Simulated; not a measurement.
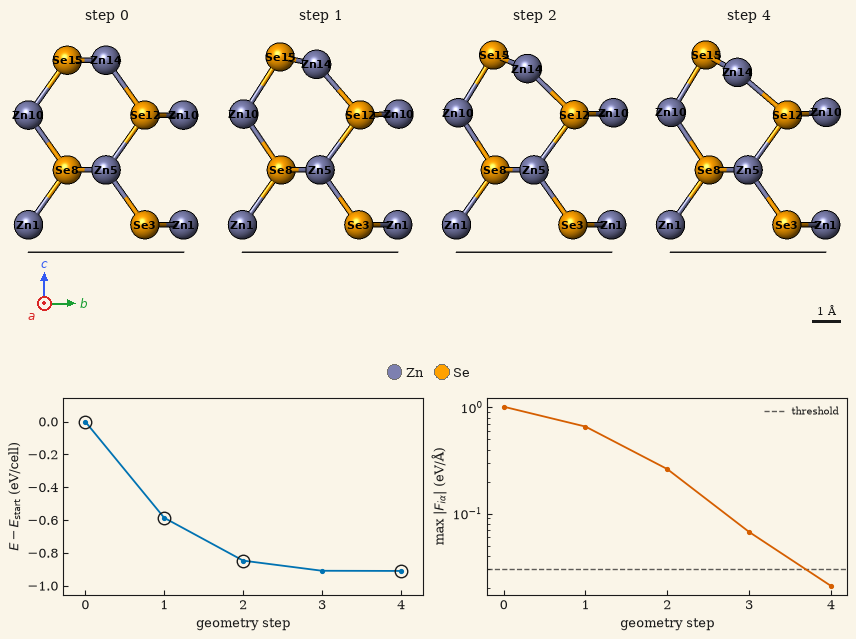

Frames of a constrained relaxation of a slab of composition ZnSe (cut from the F-43m phase), marked on the history of the run. Style: ball-and-stick. Shown: the cell of the calculation, outlined in the plane, without the vacuum (origin shifted), along the a axis.

Case: clean slab, lower planes held. The slab is the (1 1 0) face of ZnSe. 8 atoms are held fixed.

The calculation used an electronic-structure code, DFT PBE+D3(BJ), scalar-relativistic, plane waves, PAW. Settings: plane-wave cutoff 420 eV; k-point mesh 2 × 3 × 1; occupations gaussian; smearing width 0.05 eV; no spin polarisation; dipole correction; atoms relaxed in a fixed cell; force threshold 0.03 eV/Å; at most 70 steps.

### What happens along the run?

The largest moves, 0.59 Å, are those of Zn atoms. By element the largest moves are Zn 0.59 Å, Se 0.23 Å. The lattice vectors keep their values. Near-neighbour distances that change, for instance: Se–Zn 2.449 → 2.516 Å, Se–Zn 2.449 → 2.394 Å, Se–Zn 2.449 → 2.466 Å, Se–Zn 2.449 → 2.443 Å. Bond angles that change, for instance: Zn–Se–Zn 109.5° → 91.2°, Zn–Se–Zn 109.5° → 94.9°, Se–Zn–Se 109.5° → 122.6°. Over 4 geometry steps the energy falls by 0.909 eV per cell of the calculation. Largest force component: 1 eV/Å at the start, 0.021 eV/Å at the end. The run took 100 s on 4 threads of Arm Neoverse V2, on a shared host, peak memory 2.2 GiB. From step 0 to 1: Zn atoms move most (0.19 Å), energy −0.586 eV per cell of the calculation. From step 1 to 2: Zn atoms move most (0.19 Å), energy −0.261 eV per cell of the calculation. From step 2 to 4: Zn atoms move most (0.20 Å), energy −62.8 meV per cell of the calculation.
